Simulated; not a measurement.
**Single-point calculation, with input and output: Ru (part 1 of 2)**

Ru (slab, 16 atoms in the cell), computed with DFT PBE, scalar-relativistic, plane waves, PAW, no spin polarisation.

The structure derives from an entry of the Crystallography Open Database. It belongs to a series of runs on one base structure; here: the slab at its places in the relaxed adsorbed structure. Figures and captions count atoms from 1; the log counts them from 0 in places.

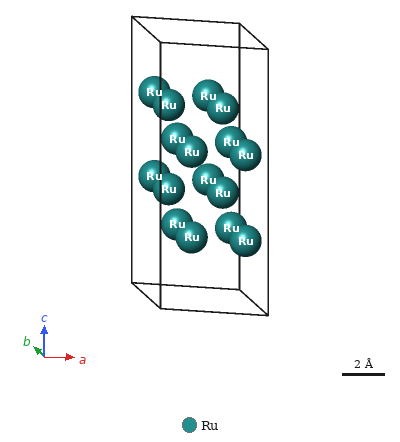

Fig. 1: The input geometry (spheres-only view of the cell of the calculation, with the vacuum cut short, seen slightly off an axis). An atom can appear more than once, as a periodic image.

Summary

- outcome: converged
- electrons treated: 256
- free energy: −94050.4646 eV
- work function, top face: 4.93 eV
- work function, bottom face: 4.98 eV
- Fermi energy: 4.300 eV
- gap on the k-point mesh: none (metallic)
- work function (upper face): 4.93 eV
- largest force (length of the vector): 0.725 eV/Å
- hardware: 4 threads of Arm Neoverse V2, 24 GiB of memory available, shared host
- wall time: 28 s (CPU time 1.8 min)
- peak memory: 2.2 GiB

The input
```yaml
crystal:
  lattice:
    - [5.4400501815, 0.0, 0.0]
    - [-2.7200250907, 4.711221655, 0.0]
    - [0.0, 0.0, 26.2568542447]
  atoms:
    - { symbol: Ru, position: [0.3333333333, 0.1666666667, 0.3046823479] }
    - { symbol: Ru, position: [0.3333333333, 0.6666666667, 0.3046823479] }
    - { symbol: Ru, position: [0.8333333333, 0.1666666667, 0.3046823479] }
    - { symbol: Ru, position: [0.8333333333, 0.6666666667, 0.3046823479] }
    - { symbol: Ru, position: [0.1666666667, 0.3333333333, 0.3865042115] }
    - { symbol: Ru, position: [0.1666666667, 0.8333333333, 0.3865042115] }
    - { symbol: Ru, position: [0.6666666667, 0.3333333333, 0.3865042115] }
    - { symbol: Ru, position: [0.6666666667, 0.8333333333, 0.3865042115] }
    - { symbol: Ru, position: [0.3331967149, 0.166511399, 0.4687243923] }
    - { symbol: Ru, position: [0.3332993722, 0.6666739553, 0.4686190733] }
    - { symbol: Ru, position: [0.8333147765, 0.1665694594, 0.4687552199] }
    - { symbol: Ru, position: [0.8333471821, 0.6666714106, 0.4686755574] }
    - { symbol: Ru, position: [0.166727663, 0.3335527171, 0.5473586102] }
    - { symbol: Ru, position: [0.1664626254, 0.8329496202, 0.5472999028] }
    - { symbol: Ru, position: [0.6666395885, 0.3333221912, 0.5474911841] }
    - { symbol: Ru, position: [0.6664892163, 0.8330377283, 0.5473197149] }
basis:
  ecutwfc: 420
kpoints:
  mp_grid: { grid: [4, 4, 1] }
hamiltonian:
  xc: pbe
scf:
  occupations: { method: gaussian, width: 0.1 }
output:
  forces: true
  eigenvalues: true
  write_density: true
  volumetric_format: npy
efield:
  axis: 3
  dipole_correction: true
  ramp_width: 0.04
```

Launched with:
```bash
dft run input.yaml --threads 4 --pin off --max-ram 10240MiB --backend cpu --events-out ev --progress --plain --runs-dir out
```

Output
```
Engine: dft, aarch64-unknown-linux-gnu
Pseudopotentials: kind: paw
Pseudopotential: Ru, paw, valence charge 16, recommended cutoff 420 eV (normal), Ru.paw
Functional definition: PBE
  parameter kappa = 0.804
  parameter beta = 0.06672455060314922
  exchange = pbe_x(kappa = kappa, mu = beta*pi^2/3)
  correlation = pbe_c(beta = beta)
Crystal: 16 atoms, lattice volume = 672.944 Å³
Basis set: ecut = 420 eV, 13101 PW (Γ), exchange–correlation on 80×80×360 points (8 copies of the dense FFT grid, shifted against one another)
Bands: 154, of which v1, the nominal top of the filled ones, is band 128 counted from 1 (127 counted from 0)
Symmetry: 1 space group operations
Space group: P1 (ITA 1), of the structure as read, at distance tolerance 8.8e-5 Å
k-points: 10 of 16 (time reversal used)
Non-local potential: Ru, projectors of the file, l = 0: 3, l = 1: 2, l = 2: 2, l = 3: 1
PAW form: soft (Blöchl's): semilocal exchange-correlation on the pseudo side does not see the compensation charge
PAW one-centre angular grid: Ru, 590 points (default); XC on 64 Gauss nodes
Initial density: superposition of atomic densities (neutral atoms: chi_scale 0, normalization atom), corrected by the library's trained network
Initial wavefunctions: pseudopotential atomic-orbital guess
Functional: x = pbe(κ = 0.804, μ = 0.2195149727645171), c = pbe(β = 0.06672455060314922)
SCF iter   1: F=—  HF=-94050.519118 eV  |F-HF|=—  |Δ(HF+E_count)|=         —  Δρ=9.76e-3  dr2=2.34e0  ethr=1.77e-3  p=0.024 e·Å  D=6.39e-3 V/Å  ΔV_dip=-0.17 eV  dr2_dipole=7.00e-2  V_vac-E_F(+/−)=4.58/4.75 eV  ⟨swp⟩=8.3  Hψ=6620  notcnv=0
efield: sawtooth ramp at fractional position 0.9061 (placed from the atoms, in the widest stretch of the axis that holds none; the zero of the levels goes with the place), width 0.0400; the density the first Hamiltonian is built on has a dipole p = 0.024 e·Å; the dipole correction subtracts the counter field D = 6.39e-3 V/Å, which shifts the + side's vacuum level by -0.17 eV against the − side's; the planar-averaged density in the ramp window peaks in size at 5.4e-6 e/Å³
preconditioner: auto → LDOS  [metal: Δε(μ)=0.055 eV  Ē_g=4.258 eV  σ=0.100 eV  W_gap=0.28  n_scr=126 (ndim 8)  ℏωp=16.2 eV  f_vac=0.614  D(μ)=27.35/eV (n_scr^D=232)  β→1.0]
SCF iter   2: F=—  HF=-94050.493351 eV  |F-HF|=—  |Δ(HF+E_count)|=   2.58e-2  Δρ=5.63e-3  dr2=1.71e-1  ethr=9.14e-4  p=0.013 e·Å  D=3.62e-3 V/Å  ΔV_dip=-0.10 eV  dr2_dipole=4.35e-5  V_vac-E_F(+/−)=4.77/4.86 eV  ⟨swp⟩=2.0  Hψ=1824  notcnv=0  defer=57
SCF iter   3: F=—  HF=-94050.467683 eV  |F-HF|=—  |Δ(HF+E_count)|=   2.57e-2  Δρ=2.20e-3  dr2=7.99e-2  ethr=6.68e-5  p=0.013 e·Å  D=3.55e-3 V/Å  ΔV_dip=-0.09 eV  dr2_dipole=2.23e-3  V_vac-E_F(+/−)=4.83/4.93 eV  ⟨swp⟩=2.6  Hψ=2048  notcnv=0  defer=57
SCF iter   4: F=—  HF=-94050.464241 eV  |F-HF|=—  |Δ(HF+E_count)|=   3.44e-3  Δρ=8.77e-4  dr2=1.65e-2  ethr=3.12e-5  p=0.011 e·Å  D=2.95e-3 V/Å  ΔV_dip=-0.08 eV  dr2_dipole=4.58e-5  V_vac-E_F(+/−)=4.87/4.95 eV  ⟨swp⟩=1.2  Hψ=1388  notcnv=0  defer=57
SCF iter   5: F=—  HF=-94050.463901 eV  |F-HF|=—  |Δ(HF+E_count)|=   3.40e-4  Δρ=1.00e-4  dr2=2.28e-4  ethr=6.46e-6  p=0.009 e·Å  D=2.46e-3 V/Å  ΔV_dip=-0.06 eV  dr2_dipole=3.04e-5  V_vac-E_F(+/−)=4.90/4.97 eV  ⟨swp⟩=2.0  Hψ=1585  notcnv=0  defer=57
SCF iter   6: F=—  HF=-94050.463967 eV  |F-HF|=—  |Δ(HF+E_count)|=   6.56e-5  Δρ=5.65e-5  dr2=4.70e-5  ethr=8.92e-8  p=0.008 e·Å  D=2.20e-3 V/Å  ΔV_dip=-0.06 eV  dr2_dipole=1.20e-6  V_vac-E_F(+/−)=4.92/4.98 eV  ⟨swp⟩=3.8  Hψ=3296  notcnv=0  defer=57
SCF iter   7: F=—  HF=-94050.464572 eV  |F-HF|=—  |Δ(HF+E_count)|=   6.06e-4  Δρ=3.67e-5  dr2=1.67e-5  ethr=1.84e-8  p=0.008 e·Å  D=2.08e-3 V/Å  ΔV_dip=-0.05 eV  dr2_dipole=2.44e-7  V_vac-E_F(+/−)=4.93/4.98 eV  ⟨swp⟩=2.2  Hψ=2249  notcnv=0  defer=26
SCF iter   8: F=—  HF=-94050.464569 eV  |F-HF|=—  |Δ(HF+E_count)|=   2.97e-6  Δρ=9.69e-6  dr2=1.04e-6  ethr=6.51e-9  p=0.008 e·Å  D=2.02e-3 V/Å  ΔV_dip=-0.05 eV  dr2_dipole=2.38e-9  V_vac-E_F(+/−)=4.93/4.98 eV  ⟨swp⟩=2.6  Hψ=2407  notcnv=0  defer=26
SCF iter   9: F=—  HF=-94050.464571 eV  |F-HF|=—  |Δ(HF+E_count)|=   1.18e-6  Δρ=3.18e-6  dr2=1.37e-7  ethr=4.04e-10  p=0.007 e·Å  D=2.00e-3 V/Å  ΔV_dip=-0.05 eV  dr2_dipole=3.00e-9  V_vac-E_F(+/−)=4.93/4.98 eV  ⟨swp⟩=2.8  Hψ=2602  notcnv=0  defer=18
SCF iter  10: F=-94050.464571 eV  HF=-94050.464571 eV  |F-HF|=3.19e-8  |Δ(HF+E_count)|=   5.83e-7  Δρ=1.15e-6  dr2=3.05e-8  ethr=3.91e-11  p=0.007 e·Å  D=2.00e-3 V/Å  ΔV_dip=-0.05 eV  dr2_dipole=3.56e-9  V_vac-E_F(+/−)=4.93/4.98 eV  ⟨swp⟩=11.6  Hψ=6532  notcnv=0
SCF 1 converged in 10 iterations: F = -94050.464571 eV  dr2 = 3.05e-8
  greatest PAW one-centre occupation: 0.998 electrons in one spin orbital (limit 2), on the Ru atom at site 14 (counted from 0), in its partial waves of l = 0
```

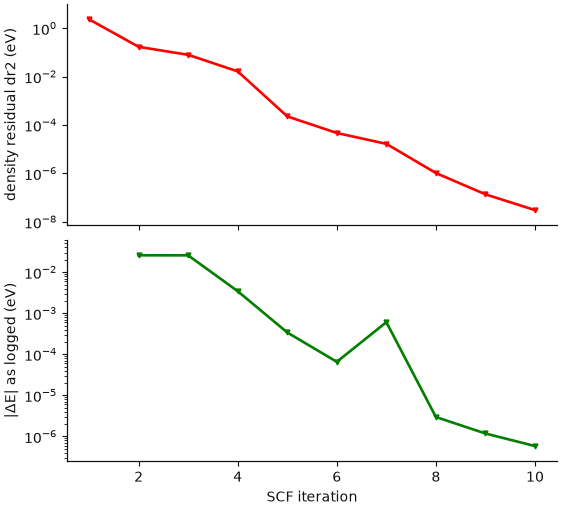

Fig. 2: Convergence of the self-consistent field: density residual dr2 and size of the energy change against the SCF iteration. The residual falls at every step.

```
SCF converged after 10 iterations
Free energy (F): -94050.464571 eV
Harris-Foulkes:  -94050.464571 eV  (|F-HF|=3.19e-8)
Internal energy: -94050.310578 eV  (E = F + TS)
E sigma→0 (E₀):  -94050.387574 eV
Entropy (-TS):   -0.153993 eV (-9.625 meV/atom)
Fermi energy:    4.300275 eV
Dipole field:    D = 0.002041 V/Å  (p = 0.007589 e·Å, saw-weighted, corrected)
Work function:   Φ+ = 4.9307 eV   Φ− = 4.9843 eV
Levels:          The Fermi level and band energies are counted from a zero that moves with the ramp; work functions are not
--- Per-component energies (eV) ---
  E_band       = -5721.361440
  E_kinetic    = 8208.307146
  E_local      = -491833.222196  (includes V_loc(G=0)·N_el)
  E_nonlocal   = 5497.423024
  E_hartree    = 239882.395213
  E_xc         = -3034.003602
  E_vxc        = -3807.109818  (∫ρ·V_xc dr)
  E_paw        = -55374.519775  (= ΣΔE_a)
  E_vpaw       = -3551.505123  (= ΣTr[D̂ρ^β])
  E_aug_tail   = -0.002970  (compensation charges beyond the density's cutoff)
  E_efield     = 0.000008  (sawtooth field / dipole correction)
  E_vefield    = -0.009931  (∫n·V_field dr)
  E_ewald      = 202603.312576
  E_smearing   = -0.153993  (= −TS)
  E_closure    = 0.000000  (closes the sum)
  Σ components = -94050.464571   (vs F -94050.464571, Δ=0.00e0)
--- Forces (eV/Å), atoms counted from 1 ---
  atom   1  Ru     0.00053337     0.00008316     0.72044697
  atom   2  Ru     0.00057730     0.00069678     0.72131378
  atom   3  Ru    -0.00047822    -0.00057318     0.72089194
  atom   4  Ru    -0.00053285     0.00016382     0.71952229
  atom   5  Ru    -0.00149567    -0.00812475    -0.71893291
  atom   6  Ru    -0.00367108     0.00369615    -0.72452171
  atom   7  Ru     0.00095894    -0.00482782    -0.71264603
  atom   8  Ru     0.00317180     0.00537374    -0.72277193
  atom   9  Ru     0.01010967     0.01310369    -0.00712088
  atom  10  Ru     0.00321742    -0.00563453     0.01888341
  atom  11  Ru    -0.01035970     0.00886896    -0.01640411
  atom  12  Ru    -0.00321866    -0.01676346     0.00622673
  atom  13  Ru     0.00119593    -0.00178849     0.00235737
  atom  14  Ru     0.00179172     0.00371988     0.01987901
  atom  15  Ru    -0.00024292     0.00040579    -0.03969463
  atom  16  Ru    -0.00155635     0.00160051     0.01246542
  max |Σ_I F_I| component: 1.05e-4 eV/Å
--- Band table (eV; the first three rows and the last of 10) ---
  k-point 0: bands = ["-68.9391", "-68.8146", "-68.8140", "-68.8139", "-68.8134", "-68.7284", "-68.7281", "-68.7277", "-68.4242", "-68.3521", "-68.3345", "-68.3340", "-68.3317", "-68.2581", "-68.2579", "-68.2579", "-39.3062", "-39.3055", "-39.3038", "-39.2768", "-39.2169", "-39.2157", "-39.2151", "-38.9415", "-38.9410", "-38.9408", "-38.8418", "-38.8231", "-38.8229", "-38.8227", "-38.7163", "-38.7160", "-38.7159", "-38.5766", "-38.5765", "-38.5765", "-38.5600", "-38.5597", "-38.5594", "-38.5202", "-38.5202", "-38.4771", "-38.4770", "-38.4766", "-38.4043", "-38.4042", "-38.3300", "-38.3196", "-38.3193", "-38.3178", "-38.2445", "-38.2444", "-38.2443", "-38.2031", "-38.1583", "-38.1570", "-38.1567", "-38.0894", "-38.0892", "-38.0890", "-38.0008", "-38.0008", "-37.9290", "-37.9289", "-3.1727", "-1.9724", "-1.7243", "-1.7234", "-1.7215", "-1.6352", "-1.6342", "-1.6336", "-1.5733", "-1.4626", "-1.4610", "-1.4603", "-1.2192", "-0.6677", "-0.6671", "-0.6669", "-0.2469", "-0.2467", "-0.2463", "-0.1459", "-0.1457", "-0.1454", "0.5643", "0.5651", "0.5655", "1.4600", "1.4600", "1.5783", "1.5798", "1.5803", "1.6509", "1.6510", "1.7308", "1.7480", "1.7485", "1.7495", "1.8460", "2.2185", "2.2186", "2.3789", "2.3790", "2.5498", "2.7830", "2.7856", "2.7869", "2.9371", "2.9373", "2.9376", "3.2822", "3.2829", "3.2838", "3.4592", "3.4593", "4.3878", "4.4318", "4.4323", "4.4394", "4.4402", "4.4413", "4.4525", "4.4534", "4.4541", "5.2525", "5.2530", "5.3207", "5.3212", "5.3223", "5.4446", "5.4446", "5.4603", "5.6424", "5.6424", "5.6426", "5.6517", "5.6521", "5.6524", "5.8491", "5.8494", "5.8496", "6.2479", "6.2482", "6.2486", "6.3129", "6.3130", "6.3131", "6.6802", "6.6807", "6.6809", "7.4901", "7.4905"]
```
